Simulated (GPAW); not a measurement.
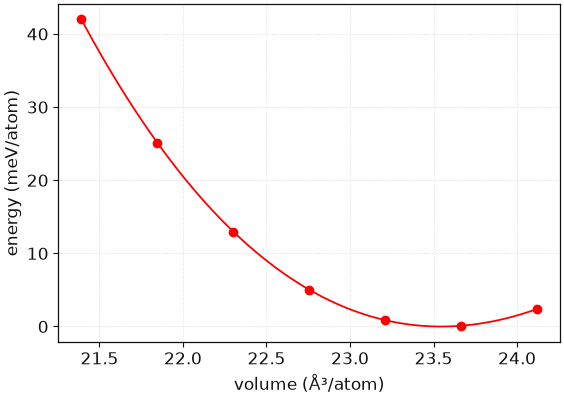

The picture above shows the energy against volume.

How it was computed, with GPAW 26.7.0: PAW DFT in plane waves, on a grid or in atomic orbitals, no spin polarisation; energies at scaled volumes of the given cell, shape and fractions fixed, counted from the fit's minimum, third-order Birch-Murnaghan fit. Level: PBE.

> For which of these solids was it computed?
A. ZnSe, F-43m (No. 216)
B. Pd, Im-3m (No. 229)
C. LiCl, Fm-3m (No. 225)

A, ZnSe: energy from 0.11 meV/atom to 42.00 meV/atom, V0 23.55 Å³/atom, B0 57.3 GPa. The others give: LiCl, energy from 0.03 meV/atom to 11.24 meV/atom, V0 17.14 Å³/atom, B0 32.8 GPa; Pd, energy from 0.37 meV/atom to 31.16 meV/atom, V0 15.44 Å³/atom, B0 165 GPa.

Cost: 3 timed runs behind this (PBE equation of state) took 71 s to 2 min of wall time each, on one thread of Arm Neoverse V1 or Intel Xeon Platinum 8488C (Sapphire Rapids). The hosts were shared with other jobs, which can slow a run.
